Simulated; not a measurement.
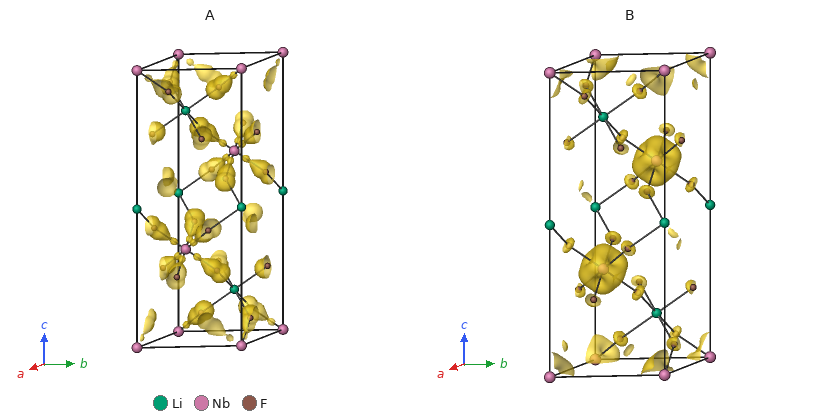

LiNbF6: densities of the states in two energy windows, as isosurfaces (each at a level of its own) in the conventional cell.

Space group R-3; not relaxed (largest force 0.8 eV/Å); the calculation finds a residual pressure of about −3 GPa at this fixed cell. The cell comes from a database of computed structures, not from a measurement.

Computed with DFT PBEsol, scalar-relativistic, plane waves, PAW.

In a PAW calculation such maps are meaningful between the atoms, not at the nuclei.

### Match the panels to the energy ranges (zero at the valence-band maximum): −3.7 to −2.5 eV and +5.3 to +5.9 eV.

Panel A: −3.7 to −2.5 eV, the lower third of the upper valence band, mainly F 2p (80 %) and Nb 4d (20 %).
Panel B: +5.3 to +5.9 eV, the bottom of the conduction band, mainly Nb 4d (75 %) and F 2p (25 %).
The characters are Löwdin shares on a minimal set of atomic orbitals.

Timing: of two timed runs behind this (inputs of 8 atoms), the shorter took 8.9 s of wall time and the longer 52 s, on 2 threads of Arm Neoverse N1. The hosts were shared, and the program was a development build.
